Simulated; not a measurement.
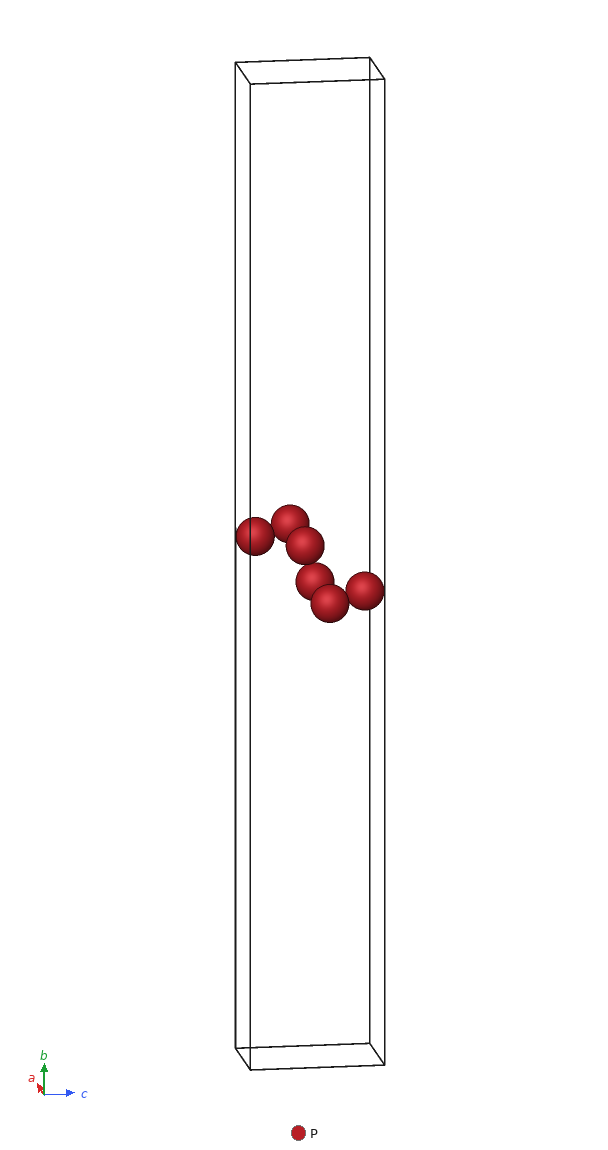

Drawn in the spheres-only manner and seen from the side at a slight tilt. The simulation cell is outlined; an atom on or near a face, edge or corner is repeated at each equivalent position.

P, a = 3.28 Å, b = 34.86 Å, c = 4.68 Å, α = 90.00°, β = 90.00°, γ = 90.00°.

Computational set-up: DFT r2SCAN, scalar-relativistic, plane waves, PAW, an energy cutoff of 500 eV, 8×1×6 k-points, Gaussian smearing of 0.05 eV, no spin polarisation.

Classify it as metallic or gapped, with the value.

Answer. A semiconductor at this level, with a gap of 1.16 eV on the k-mesh (the true edges may lie between mesh points, so the gap can be somewhat smaller).

The cell started as a structure listed in the Materials Project. The cell was then strained or its atoms displaced on purpose. It was the input of a calculation with the program.

Timing: the r2SCAN single point behind this (4 atoms in its input) needed 33 s on one thread of Arm Neoverse V1, with a peak memory of 1.5 GiB. The host was shared, and the program was a development build.
